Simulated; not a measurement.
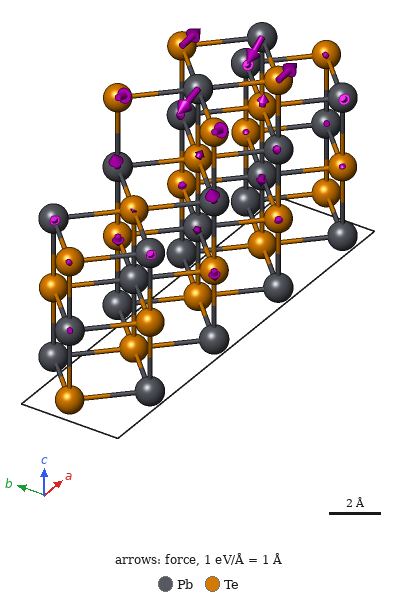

Starting geometry of a slab of composition TePb (cut from the Fm-3m phase) with the computed forces as purple arrows. Style: ball-and-stick. Shown: the cell of the calculation, outlined in the plane, without the vacuum (origin shifted), from a free direction.

Case: stripe of 2 of 4 rows, two steps. 8 atoms are held fixed.

The calculation used DFT PBEsol, scalar-relativistic, plane waves, PAW. Set-up: plane-wave cutoff 420 eV; k-point mesh 2 × 6 × 1; occupations gaussian; smearing width 0.05 eV; no spin polarisation; dipole correction; atoms relaxed in a fixed cell; force threshold 0.02 eV/Å; at most 45 steps.

What follows when this structure is relaxed?

Answer. It isn't relaxed: the largest force vector, on a Pb atom, is 1.53 eV/Å. The final displacements follow the starting forces only in part (cosine between the two patterns 0.65). The largest move is that of a Pb atom, 0.46 Å at 57° to the normal (−c side). Largest moves by element: Pb 0.46 Å, Te 0.16 Å. The lattice vectors keep their values. Some distances before and after: Pb–Te 3.222 → 3.545 Å, Pb–Te 3.222 → 3.493 Å, Pb–Te 3.222 → 3.002 Å, Pb–Te 3.222 → 3.025 Å. Bond angles that change, for instance: Pb–Te–Pb 90.0° → 81.4°, Pb–Te–Pb 180.0° → 171.5°, Te–Pb–Te 90.0° → 98.1°. The energy falls by 0.957 eV per cell of the calculation in 5 accepted moves (6 points after the start). The largest force component left free by the constraints goes from 1.5 to 0.0072 eV/Å. The line search rejected the trial step at point 4 of the run, counted from 0.

The PBEsol relaxation behind this (28 atoms in its input) took 17 min on 4 threads of Arm Neoverse V2, with a peak memory of 7.7 GiB. Launch command: `dft run input.yaml --threads 4 --pin off --max-ram 9216MiB --backend cpu --events-out ev --progress --plain --runs-dir out`. The host was shared, and the program was a development build.
